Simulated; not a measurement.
# A series of single points on LiMoO$_{2}$

System: LiMoO$_{2}$ (R-3m, 4 atoms in the cell).
Method: Kohn-Sham DFT of a periodic cell, PBE, built-in PAW, no spin polarisation.

The 6 runs differ only in the geometry, by an even scaling of the cell at fixed fractional positions. The structure derives from a Materials Project entry.

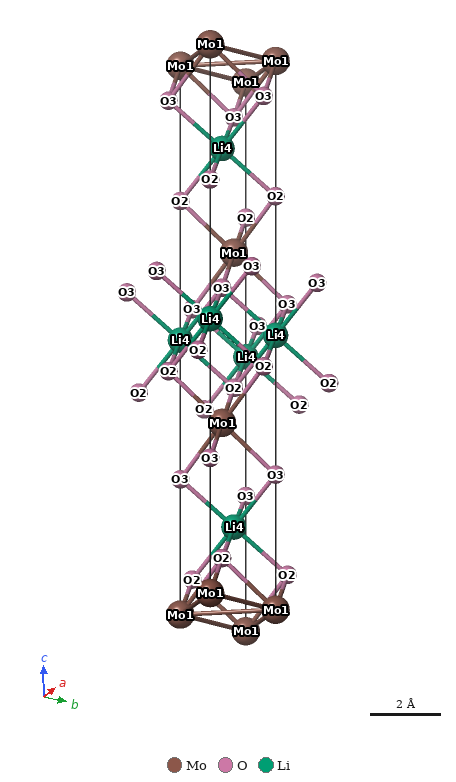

Figure 1. The structure of run 4 (ball-and-stick view of the cell 3 times as large as that of the calculation, set on its symmetry axes, seen at an oblique angle; bonded neighbours outside the cell are drawn too; atoms are numbered from 1 in the order of the input).

**Input of run 4**
```yaml
crystal:
  lattice:
    - [1.3938051148, 0.8047137582, 5.3852645468]
    - [-1.3938051148, 0.8047137582, 5.3852645468]
    - [0.0, -1.6094275165, 5.3852645468]
  atoms:
    - { symbol: Mo, position: [0.0, 0.0, 0.0] }
    - { symbol: O, position: [0.75360679, 0.75360679, 0.75360679] }
    - { symbol: O, position: [0.24639321, 0.24639321, 0.24639321] }
    - { symbol: Li, position: [0.5, 0.5, 0.5] }
hamiltonian:
  xc: pbe
  pseudopotentials: { kind: paw }
kpoints:
  mp_grid: { grid: [11, 11, 11] }
scf:
  occupations: { method: fermi_dirac, width: 0.05 }
output:
  forces: true
  stress: true
  eigenvalues: true
```

Command:
```bash
dft run input.yaml --threads 2 --pin off --max-ram 5120MiB --backend cpu --events-out ev --progress --plain --runs-dir out
```

Run 3 differs from it as follows:
```diff
-    - [1.3938051148, 0.8047137582, 5.3852645468]
-    - [-1.3938051148, 0.8047137582, 5.3852645468]
-    - [0.0, -1.6094275165, 5.3852645468]
+    - [1.3846350788, 0.7994194355, 5.349834149]
+    - [-1.3846350788, 0.7994194355, 5.349834149]
+    - [0.0, -1.598838871, 5.349834149]
```

**Results, with one run withheld**

| run | volume per atom (Å³) | free energy per atom, from the lowest run given (meV) | pressure (GPa) |
| --- | --- | --- | --- |
| 1 | 8.350 | 44.70 | 22.01 |
| 2 | 8.527 | 23.98 | 15.52 |
| 3 | 8.883 | ? | ? |
| 4 | 9.060 | 0.00 | −0.27 |
| 5 | 9.238 | 2.70 | −4.51 |
| 6 | 9.416 | 9.83 | −8.31 |

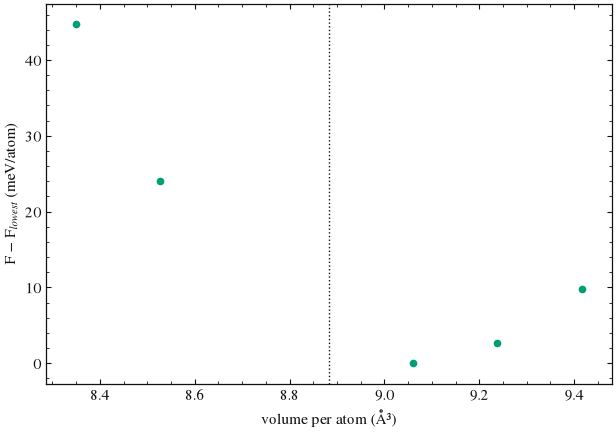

Figure 2. Free energy per atom of the runs given; the dotted line marks run 3.

Fit the runs given and predict run 3.

A cubic polynomial in V^(−2/3) (the Birch–Murnaghan form), fitted to the 5 runs given, misses them by under 0.01 meV per atom. With x = V^(−2/3) − 0.23281 Å⁻², it reads F = 1.75 + 1390.1 x + 2.7617e+05 x² + 3.4326e+05 x³ (meV per atom). At run 3 it gives 2.25 meV per atom, and the run itself gives 2.28. The slope of the fit gives a pressure −dF/dV of 4.42 GPa there, and the run prints 4.44 GPa. The fit has its minimum at 9.049 Å³ per atom, where V d²F/dV² gives 228 GPa. Cell shape and fractional positions are held, so this is the stiffness under even scaling; the relaxed bulk modulus wasn't computed.

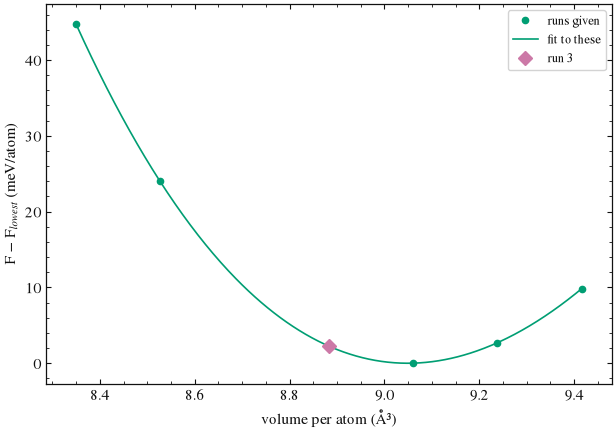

Figure 3. The fit and the withheld run.

**Output, shortened to warnings, some set-up lines, iterations and results (run 3)**
```
Basis set: ecut = 420 eV, 707 PW (Γ), FFT grids on a1−a3, a2−a3, a3, exchange–correlation on 40×40×80 points (8 copies of the dense FFT grid, shifted against one another)
Symmetry: 12 space group operations
k-points: 146 of 1331
Initial density: superposition of atomic densities (neutral atoms: chi_scale 0, normalization atom), corrected by the library's trained network
[...]
SCF iter   1: F=—  HF=-6298.017331 eV  |F-HF|=—  |Δ(HF+E_count)|=         —  Δρ=1.36e-2  dr2=1.14e-1  ethr=1.77e-3  ⟨swp⟩=5.8  Hψ=13618  notcnv=0
SCF iter   2: F=—  HF=-6297.995353 eV  |F-HF|=—  |Δ(HF+E_count)|=   2.20e-2  Δρ=5.57e-3  dr2=1.20e-2  ethr=3.93e-4  ⟨swp⟩=2.0  Hψ=4519  notcnv=0  defer=30
SCF iter   3: F=—  HF=-6297.993780 eV  |F-HF|=—  |Δ(HF+E_count)|=   1.57e-3  Δρ=1.32e-3  dr2=4.18e-4  ethr=4.12e-5  ⟨swp⟩=2.5  Hψ=4111  notcnv=0  defer=30
SCF iter   4: F=—  HF=-6297.993756 eV  |F-HF|=—  |Δ(HF+E_count)|=   2.42e-5  Δρ=4.49e-4  dr2=2.39e-5  ethr=1.44e-6  ⟨swp⟩=2.0  Hψ=3833  notcnv=0  defer=30
SCF iter   5: F=—  HF=-6297.993754 eV  |F-HF|=—  |Δ(HF+E_count)|=   2.07e-6  Δρ=4.64e-5  dr2=3.37e-7  ethr=8.23e-8  ⟨swp⟩=2.4  Hψ=4388  notcnv=0  defer=30
SCF iter   6: F=-6297.993754 eV  HF=-6297.993754 eV  |F-HF|=1.83e-8  |Δ(HF+E_count)|=   2.10e-7  Δρ=9.58e-6  dr2=1.02e-8  ethr=3.45e-10  ⟨swp⟩=6.0  Hψ=12250  notcnv=0
SCF 1 converged in 6 iterations: F = -6297.993754 eV  dr2 = 1.02e-8
SCF converged after 6 iterations
Free energy (F): -6297.993754 eV
Harris-Foulkes:  -6297.993754 eV  (|F-HF|=1.83e-8)
Internal energy: -6297.986700 eV  (E = F + TS)
E sigma→0 (E₀):  -6297.990227 eV
Entropy (-TS):   -0.007054 eV (-1.764 meV/atom)
Fermi energy:    14.278721 eV
--- Per-component energies (eV) ---
  E_band       = -165.620645
  E_kinetic    = 818.417925
  E_local      = -1815.743439  (includes V_loc(G=0)·N_el)
  E_nonlocal   = 205.563089
  E_hartree    = 643.842819
  E_xc         = -343.703200
  E_vxc        = -433.832700  (∫ρ·V_xc dr)
  E_paw        = -3538.307090  (= ΣΔE_a)
  E_vpaw       = -227.715431  (= ΣTr[D̂ρ^β])
  E_aug_tail   = 0.004944  (compensation charges beyond the density's cutoff)
  E_ewald      = -2268.061749
  E_smearing   = -0.007054  (= −TS)
  E_closure    = 0.000000  (closes the sum)
  Σ components = -6297.993754   (vs F -6297.993754, Δ=0.00e0)
--- Forces (eV/Å), atoms counted from 1 ---
  atom   1  Mo     0.00000000     0.00000000     0.00000000
  atom   2  O     -0.00000000    -0.00000000    -0.00224905
  atom   3  O     -0.00000000     0.00000000     0.00224905
  atom   4  Li     0.00000000     0.00000000    -0.00000000
  max |Σ_I F_I| component: 9.25e-18 eV/Å
--- Stress (GPa, compression-positive) ---
        4.752589       0.000000       0.000000
        0.000000       4.752589      -0.000000
       -0.000000      -0.000000       3.813475
  P = ⅓ Tr σ = 4.4396 GPa (44.396 kbar)
```

Notes: The cell holds an odd number of electrons but the run has no spin polarisation.

Time and hardware: 6 timed runs behind this (PBE single point; inputs of 4 atoms) took 2.6 to 4.6 s of wall time each (median 3.4 s), on 2 threads of Intel Xeon at 2.7 GHz. The hosts were shared, and the program was a development build.
